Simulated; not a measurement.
# Geometry relaxation of Co (part 1 of 3)

Co (P6₃/mmc, 4 atoms in the cell), computed with DFT PBE, scalar-relativistic, plane waves, PAW, spin-polarised.

The structure derives from a Materials Project entry. Figures and captions count atoms from 1; the log counts them from 0 in places.

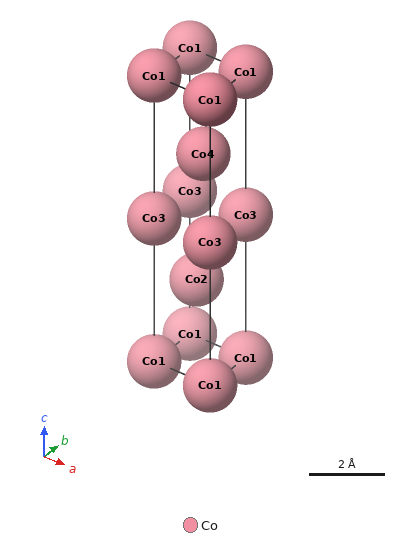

Figure 1. The input geometry (spheres-only view of the cell of the calculation, seen slightly off an axis; atoms are numbered from 1 in the order of the input). An atom can appear more than once, as a periodic image.

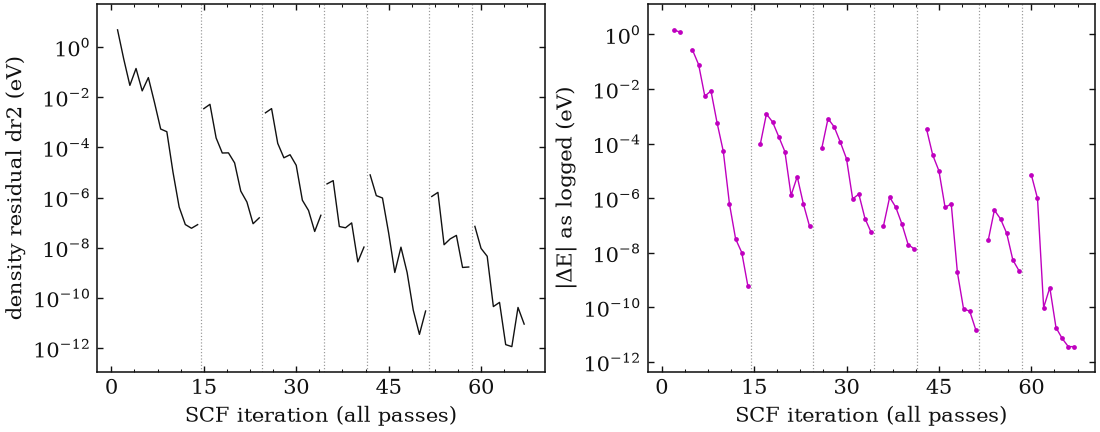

Figure 2. Convergence of the self-consistent field: density residual dr2 and size of the energy change against the SCF iteration. The dotted lines part the SCF passes of the relaxation: geometry steps, rejected trials and re-solves on a re-selected basis. The 7 passes take 7 to 14 iterations each, 67 in all.

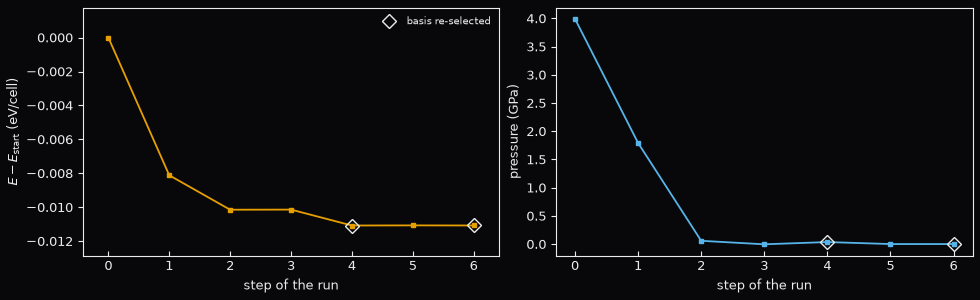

Figure 3. Progress of the relaxation, step by step (the first geometry is step 0 here and step 1 in the log).

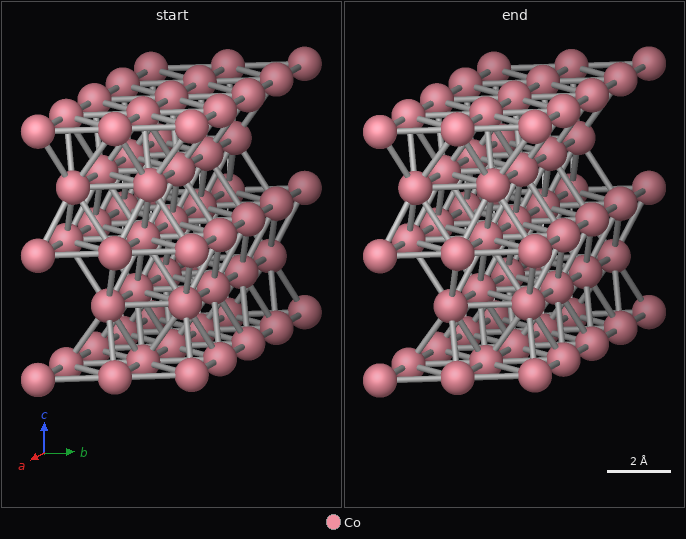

Figure 4. Before (left) and after (right) the relaxation, at one scale (ball-and-stick view of the cell of the calculation, repeated 4 × 2 × 1, seen slightly off an axis). No atom moves by more than 0.005 Å relative to the cell. The volume changes by +1.8 %, with a = b 2.471 → 2.492 Å (+0.9 %), c 8.088 → 8.093 Å (+0.1 %). Distances before and after: Co1–Co1 2.471 → 2.492 Å, Co1–Co2 2.475 → 2.483 Å. The space group stays P6_3/mmc (No. 194). After 4 geometry steps the energy has fallen by 11.1 meV per cell of the calculation. All forces vanish by symmetry, so only the cell relaxes. Pressure: 3.99 GPa at the start and 0.00 GPa at the end. The energy change given includes the shifts at the re-selections in mid-walk, which come without any move. A last SCF at the same geometry on a re-selected plane-wave basis shifts the energy by next to nothing (0.0 meV per cell of the calculation). (Atoms are counted from 1 in the order of the input.)

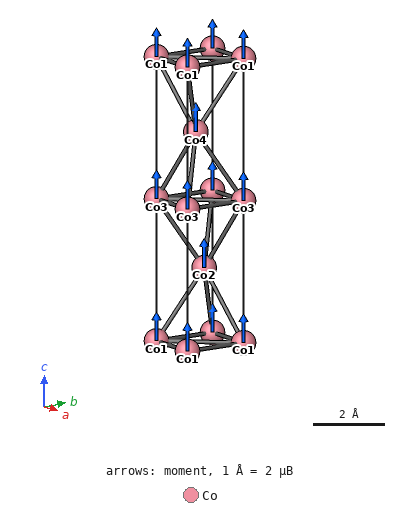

Figure 5. Magnetic moments of the sites as blue arrows (ball-and-stick view of the cell of the calculation, seen slightly off an axis; atoms are numbered from 1 in the order of the input); small moments hardly show. The run is collinear, so the axis drawn is arbitrary. Site moments: Co2, Co4 (1.71 μB); Co1, Co3 (1.69 μB). They are counted near the atoms and needn't add up to the moment of the cell.

The input that produced these results follows, with the program's output.

**The input**
```yaml
crystal:
  lattice:
    - [2.4705617809, 0.0, 0.0]
    - [-1.2352808905, 2.1395692639, 0.0]
    - [0.0, 0.0, 8.0882338]
  atoms:
    - { symbol: Co, position: [0.0, 0.0, 0.0], spin: 1.93 }
    - { symbol: Co, position: [0.33333333, 0.66666667, 0.25], spin: 1.95 }
    - { symbol: Co, position: [0.0, 0.0, 0.5], spin: 1.93 }
    - { symbol: Co, position: [0.66666667, 0.33333333, 0.75], spin: 1.95 }
basis:
  ecutwfc: 420
kpoints:
  mp_grid: { grid: [18, 18, 6] }
hamiltonian:
  xc: pbe
scf:
  occupations: { method: gaussian, width: 0.1 }
output:
  forces: true
  stress: true
  eigenvalues: true
  populations: true
magnetization:
  spin_polarized: true
relax:
  adjacent_minimum: "off"
  f_tol: 0.005
  max_steps: 80
  cell: { stress_tol: 0.05 }
```

Launched with:
```bash
dft run input.yaml --threads 2 --pin off --max-ram 5120MiB --backend cpu --events-out ev --progress --plain --runs-dir out
```

**The program's output**
```
Engine: dft, x86_64-unknown-linux-gnu
Pseudopotentials: kind: paw
Pseudopotential: Co, paw, valence charge 17, recommended cutoff 420 eV (normal), Co.paw
Functional definition: PBE
  parameter kappa = 0.804
  parameter beta = 0.06672455060314922
  exchange = pbe_x(kappa = kappa, mu = beta*pi^2/3)
  correlation = pbe_c(beta = beta)
Crystal: 4 atoms, lattice volume = 42.754 Å³
Basis set: ecut = 420 eV, 813 PW (Γ), exchange–correlation on 36×36×120 points (8 copies of the dense FFT grid, shifted against one another)
Bands: 46, of which v1, the nominal top of the filled ones, is band 34 counted from 1 (33 counted from 0)
Symmetry: 24 space group operations
Space group: P63/mmc (ITA 194), of the structure as read, at distance tolerance 3.5e-5 Å
Magnetic group: BNS 194.263 (UNI 1493), of the structure as read, at distance tolerance 3.5e-5 Å
k-points: 148 of 1944
Non-local potential: Co, projectors of the file, l = 0: 3, l = 1: 2, l = 2: 3, l = 3: 1
PAW form: soft (Blöchl's): semilocal exchange-correlation on the pseudo side does not see the compensation charge
PAW one-centre angular grid: Co, 590 points (default); XC on 64 Gauss nodes
Initial density: superposition of atomic densities (chi_scale 0.1, normalization cell)
Starting moments: Σ|m| = 7.76 μB on 4 of 4 sites
Initial wavefunctions: pseudopotential atomic-orbital guess
Functional: x = pbe(κ = 0.804, μ = 0.2195149727645171), c = pbe(β = 0.06672455060314922)
SCF iter   1: F=—  HF=-20503.301010 eV  |F-HF|=—  |Δ(HF+E_count)|=         —  Δρ=9.52e-2 (↑4.56e-2 ↓9.52e-2)  dr2=4.82e0  dr2_m=2.80e-1  M=7.090 μB ∫|m|=7.378 μB  β_m=0.30  ethr=3.10e-3  ⟨swp⟩=5.6  Hψ=44105  notcnv=0  defer=255
Mixer restart at iter 1: flushing history
preconditioner: auto → Kerker (q_TF=auto, 2.948 Å⁻¹)  [metal: Δε(μ)=0.001 eV  Ē_g=9.264 eV  σ=0.100 eV  W_gap=0.01  n_scr=12 (ndim 8)  ℏωp=34.1 eV  f_vac=0.000  D(μ)=3.24/eV (n_scr^D=38)]
spin=Collinear: Kerker preconditioning applied to the charge; magnetization (m = ρ↑ − ρ↓) channel mixes plain (no charge-response kernel on spin).
SCF iter   2: F=—  HF=-20501.823195 eV  |F-HF|=—  |Δ(HF+E_count)|=    1.48e0  Δρ=3.75e-2 (↑1.34e-2 ↓3.75e-2)  dr2=3.34e-1  dr2_m=2.11e-1  M=7.075 μB ∫|m|=7.438 μB  β_m=0.36  ethr=3.10e-3  ⟨swp⟩=2.3  Hψ=22176  notcnv=0  defer=1303
SCF iter   3: F=—  HF=-20503.033850 eV  |F-HF|=—  |Δ(HF+E_count)|=    1.21e0  Δρ=1.81e-2 (↑1.81e-2 ↓9.88e-3)  dr2=2.95e-2  dr2_m=5.93e-2  M=6.930 μB ∫|m|=7.398 μB  β_m=0.55  ethr=4.92e-4  ⟨swp⟩=2.0  Hψ=15927  notcnv=0  defer=1306
SCF iter   4: F=—  HF=-20504.234609 eV  |F-HF|=—  |Δ(HF+E_count)|=         —  Δρ=1.77e-2 (↑8.91e-3 ↓1.77e-2)  dr2=1.39e-1  dr2_m=1.82e-2  M=6.603 μB ∫|m|=7.156 μB  β_m=0.55  ethr=4.34e-5  ⟨swp⟩=2.0  Hψ=26060  notcnv=0  defer=1308
Mixer restart at iter 4: flushing history
SCF iter   5: F=—  HF=-20504.506051 eV  |F-HF|=—  |Δ(HF+E_count)|=   2.71e-1  Δρ=7.65e-3 (↑4.01e-3 ↓7.65e-3)  dr2=1.78e-2  dr2_m=9.82e-3  M=6.542 μB ∫|m|=7.121 μB  β_m=0.69  ethr=4.34e-5  ⟨swp⟩=2.0  Hψ=26098  notcnv=0  defer=1309
SCF iter   6: F=—  HF=-20504.584145 eV  |F-HF|=—  |Δ(HF+E_count)|=   7.81e-2  Δρ=8.83e-3 (↑6.16e-3 ↓8.83e-3)  dr2=6.03e-2  dr2_m=1.15e-3  M=6.502 μB ∫|m|=7.102 μB  β_m=0.71  ethr=2.62e-5  ⟨swp⟩=2.9  Hψ=25602  notcnv=0  defer=1307
SCF iter   7: F=—  HF=-20504.578645 eV  |F-HF|=—  |Δ(HF+E_count)|=   5.50e-3  Δρ=3.65e-3 (↑2.72e-3 ↓3.65e-3)  dr2=6.07e-3  dr2_m=2.34e-4  M=6.463 μB ∫|m|=7.081 μB  β_m=0.78  ethr=2.62e-5  ⟨swp⟩=2.0  Hψ=25908  notcnv=0  defer=1320
SCF iter   8: F=—  HF=-20504.587190 eV  |F-HF|=—  |Δ(HF+E_count)|=   8.54e-3  Δρ=1.06e-3 (↑9.08e-4 ↓1.06e-3)  dr2=5.36e-4  dr2_m=1.09e-5  M=6.478 μB ∫|m|=7.091 μB  β_m=0.89  ethr=8.92e-6  ⟨swp⟩=2.0  Hψ=26541  notcnv=0  defer=1305
SCF iter   9: F=—  HF=-20504.587757 eV  |F-HF|=—  |Δ(HF+E_count)|=   5.67e-4  Δρ=7.19e-4 (↑5.76e-4 ↓7.19e-4)  dr2=4.20e-4  dr2_m=3.03e-6  M=6.482 μB ∫|m|=7.094 μB  β_m=0.63  ethr=7.88e-7  ⟨swp⟩=2.0  Hψ=23722  notcnv=0  defer=1306
SCF iter  10: F=—  HF=-20504.587704 eV  |F-HF|=—  |Δ(HF+E_count)|=   5.23e-5  Δρ=9.72e-5 (↑9.72e-5 ↓9.07e-5)  dr2=1.02e-5  dr2_m=1.11e-7  M=6.482 μB ∫|m|=7.095 μB  β_m=0.82  ethr=6.18e-7  ⟨swp⟩=2.2  Hψ=18013  notcnv=0  defer=1305
SCF iter  11: F=—  HF=-20504.587705 eV  |F-HF|=—  |Δ(HF+E_count)|=   6.22e-7  Δρ=2.23e-5 (↑2.23e-5 ↓1.74e-5)  dr2=4.16e-7  dr2_m=6.42e-9  M=6.482 μB ∫|m|=7.095 μB  β_m=0.91  ethr=1.49e-8  ⟨swp⟩=2.4  Hψ=22198  notcnv=0  defer=1305
SCF iter  12: F=—  HF=-20504.587705 eV  |F-HF|=—  |Δ(HF+E_count)|=   3.22e-8  Δρ=1.26e-5 (↑5.30e-6 ↓1.26e-5)  dr2=8.36e-8  dr2_m=8.80e-9  M=6.482 μB ∫|m|=7.095 μB  β_m=0.95  ethr=6.12e-10  ⟨swp⟩=2.0  Hψ=18993  notcnv=0  defer=1304
SCF iter  13: F=—  HF=-20504.587705 eV  |F-HF|=—  |Δ(HF+E_count)|=   1.02e-8  Δρ=9.08e-6 (↑4.23e-6 ↓9.08e-6)  dr2=5.95e-8  dr2_m=2.67e-9  M=6.482 μB ∫|m|=7.095 μB  β_m=0.98  ethr=1.23e-10  ⟨swp⟩=1.0  Hψ=13616  notcnv=0  defer=1305
SCF iter  14: F=-20504.587705 eV  HF=-20504.587705 eV  |F-HF|=6.97e-8  |Δ(HF+E_count)|=  5.89e-10  Δρ=1.25e-5 (↑2.27e-6 ↓1.25e-5)  dr2=8.29e-8  dr2_m=1.08e-8  M=6.482 μB ∫|m|=7.095 μB  ethr=8.75e-11  ⟨swp⟩=6.8  Hψ=54053  notcnv=0
SCF 1 converged in 14 iterations: F = -20504.587705 eV  dr2 = 8.29e-8
  greatest PAW one-centre occupation: 1.001 electrons in one spin orbital (limit 2), on the Co atom at site 2 (counted from 0), in its partial waves of l = 1
relax step   1: F+E_penalty+E_count = -20504.58770500 eV  Δ(F+E_penalty+E_count) = +0.000e0 eV  max|allowed force component| = 3.238e-17 eV/Å  Δτ_max = 0.0000 Å  P = +3.994 GPa  Ω = 42.754 Å³  (14 SCF iters, dr2 threshold 1.00e-7 eV, accepted)
Crystal: 4 atoms, lattice volume = 43.158 Å³
Initial density: handed on by an earlier stage of this run
Starting moments: Σ|m| = 7.76 μB on 4 of 4 sites; this step starts from the density that it was given
Initial wavefunctions: those handed on with the density
iter 1 solved again at ethr=5.11e-6 eV; its pass at ethr=3.10e-3 eV (dr2=3.47e-3 eV) is discarded
```
